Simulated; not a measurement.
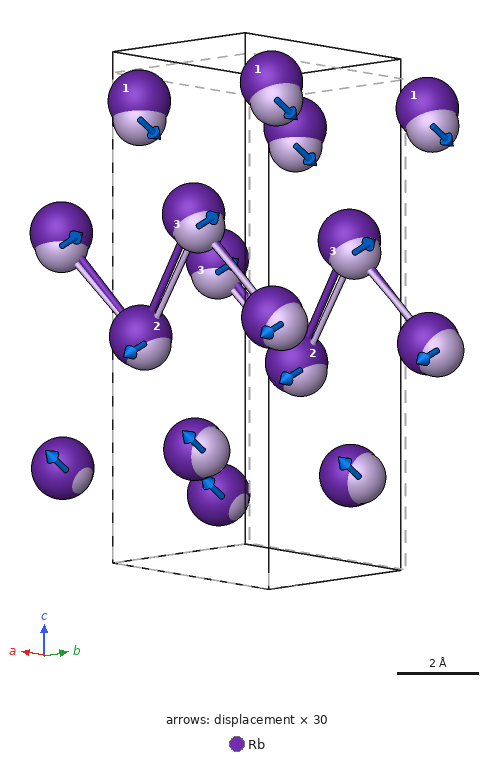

A symmetric starting cell of Rb, drawn pale, and a changed version of it, drawn solid. The blue arrows show how the atoms are displaced (without the part that the change of the cell carries along), magnified 30 times. Besides, the cell is strained by +4.3 % along c, −0.1 % along a, −3.3 % along b (volume +0.7 %). A ball-and-stick model of the cell of the calculation, repeated 2 × 2 × 1 with one cell outlined, seen from a free direction.

The calculation used DFT PBE, scalar-relativistic, plane waves, PAW. (plane-wave cutoff 420 eV; k-point mesh 8 × 10 × 4; occupations gaussian; smearing width 0.1 eV; no spin polarisation)

### Describe the displacements and the computed response.

Atoms are displaced by 0.03 Å relative to the cell. No relaxation follows. The starting cell wasn't computed here and needn't be at equilibrium, so the pressure needn't be due to the change alone. The pressure is 1.1 GPa (not all of it need come from the change, since the unchanged cell can be under pressure at this level too). The principal stresses (compression positive) are 2.0 GPa along c, 1.8 GPa along b, −0.6 GPa along a. The largest forces, 0.75 eV/Å, act on 4 Rb atoms of the calculation's cell. The forces have little in common with the displacements (cosine 0.27). Some distances before and after: Rb–Rb 3.563 → 3.614 Å. The space group stays Pnma (No. 62).

Time and hardware: the PBE single point behind this (4 atoms in its input) took 40 s on one thread (processor not recorded). Command: `dft run input.yaml --threads 1 --pin off --max-ram 1331MiB --backend cpu --events-out ev --progress --plain --runs-dir out`. The program was a development build.
